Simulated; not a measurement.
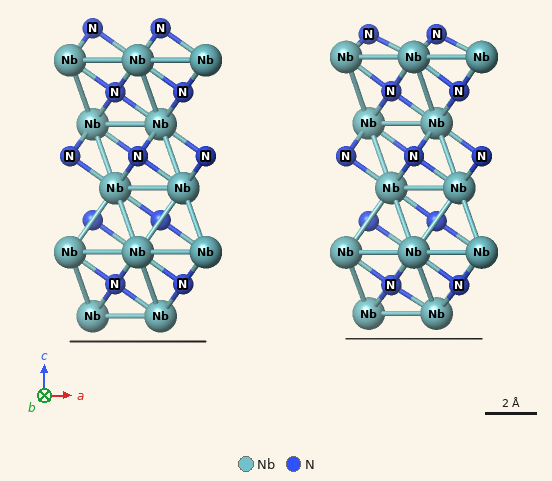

Two geometries of a slab of composition NbN (cut from the Fm-3m phase), drawn at one scale. One is the start of a relaxation, the other its converged end. The picture is a ball-and-stick view of the 2 × 2 repeat of the cell, outlined in the plane, without the vacuum, seen along the b axis.

The calculation used DFT PBEsol, scalar-relativistic, plane waves, PAW. (plane-wave cutoff 420 eV; k-point mesh 12 × 12 × 1; occupations gaussian; smearing width 0.1 eV; no spin polarisation; dipole correction; atoms relaxed in a fixed cell; force threshold 0.02 eV/Å; at most 60 steps)

**Which of the two is the end point?**

The right one is the relaxed one. Case: (1 1 1) slab, atoms relaxed. The slab is the (1 1 1) face of NbN. After 5 geometry steps the energy has fallen by 1.031 eV per cell of the calculation. Largest force component: 4.9 eV/Å at the start, 0.0024 eV/Å at the end. An N atom moves most relative to the layer's centre: 0.23 Å along the normal (−c). By element the largest moves are N 0.23 Å, Nb 0.13 Å. The lattice vectors keep their values. Among the contacts that change: N–Nb 2.190 → 2.003 Å, Nb–Nb 3.097 → 3.005 Å, N–Nb 2.190 → 2.112 Å, Nb–Nb 3.097 → 3.174 Å. Among the angles between lasting bonds that change: Nb–N–Nb 90.0° → 101.3°, Nb–N–Nb 90.0° → 94.3°, Nb–N–Nb 180.0° → 176.3°. The run took 6.9 min on 1 thread of AMD EPYC 7571, with other jobs on the host, peak memory 0.57 GiB.
